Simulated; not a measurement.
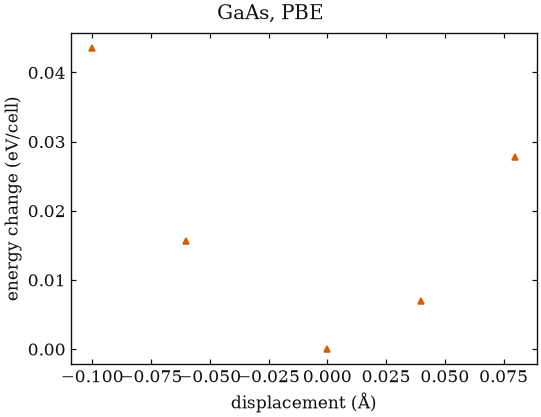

The plot gives the computed energy change against displacement for GaAs, space group F-43m (No. 216).

Starting cell:
```yaml
crystal:
  lattice:
    - [5.74538, 0.00000, 0.00000]
    - [0.00000, -5.74538, 0.00000]
    - [0.00000, 0.00000, -5.74538]
  atoms:
    - { symbol: Ga, position: [0.00000, 0.00000, 0.00000] }
    - { symbol: Ga, position: [0.50000, 0.50000, 0.00000] }
    - { symbol: Ga, position: [0.50000, 0.00000, 0.50000] }
    - { symbol: Ga, position: [0.00000, 0.50000, 0.50000] }
    - { symbol: As, position: [0.75000, 0.75000, 0.75000] }
    - { symbol: As, position: [0.25000, 0.25000, 0.75000] }
    - { symbol: As, position: [0.25000, 0.75000, 0.25000] }
    - { symbol: As, position: [0.75000, 0.25000, 0.25000] }
```

Method: one atom of a crystal moved along a line, all else fixed, by plane-wave density functional theory with PAW datasets, free energies less that of the undisturbed cell, pressure positive in compression; scalar-relativistic. Level: PBE, no spin polarisation.

| setting | value |
| --- | --- |
| wave cutoff | 420 eV |
| k mesh | 6×6×6 |
| occupations | Gaussian |
| smearing width | 0.03 eV |
| k shift | (0, 0, 0) (mesh steps) |
| start | relaxed |
| moved atom | 1 |
| direction | (−0.7071, 0.7071, 0) (Cartesian unit vector) |

From this curve and the settings, what does the calculation give for the force along the direction (sum over moved atoms), pressure and gap on the k mesh at the same points?

The force along the direction (sum over moved atoms) falls from 0.87 eV/Å at displacement −0.10 Å to −0.70 eV/Å at 0.08 Å, and changes sign near 0.00 Å. The pressure goes from 0.070 GPa at displacement −0.10 Å to 0.042 GPa at 0.08 Å, not monotonically, with a low of −0.007 GPa at 0.00 Å, and changes sign near −0.02 Å and 0.02 Å. The gap on the k mesh stays open and runs from 0.084 eV at displacement −0.10 Å to 0.100 eV at 0.08 Å, with its largest value, 0.161 eV, at 0.00 Å.

```json
{"displacement (Å)": "-0.10", "force along the direction (sum over moved atoms) (eV/Å)": "0.87", "pressure (GPa)": "0.070", "gap on the k mesh (eV)": "0.084"}
{"displacement (Å)": "-0.06", "force along the direction (sum over moved atoms) (eV/Å)": "0.52", "pressure (GPa)": "0.020", "gap on the k mesh (eV)": "0.115"}
{"displacement (Å)": "0.00", "force along the direction (sum over moved atoms) (eV/Å)": "0.00", "pressure (GPa)": "-0.007", "gap on the k mesh (eV)": "0.161"}
{"displacement (Å)": "0.04", "force along the direction (sum over moved atoms) (eV/Å)": "-0.35", "pressure (GPa)": "0.005", "gap on the k mesh (eV)": "0.131"}
{"displacement (Å)": "0.08", "force along the direction (sum over moved atoms) (eV/Å)": "-0.70", "pressure (GPa)": "0.042", "gap on the k mesh (eV)": "0.100"}
```

Run times: 5 of the runs behind this (PBE single point; inputs of 8 atoms) took 17 to 69 s of wall time each (median 50 s), on one thread of Intel Xeon Platinum 8375C (Ice Lake). Launch command: `dft run input.yaml --threads 1 --pin off --max-ram 2560MiB --backend cpu --events-out ev --progress --plain --runs-dir out`. The hosts were shared, and the program was a development build.
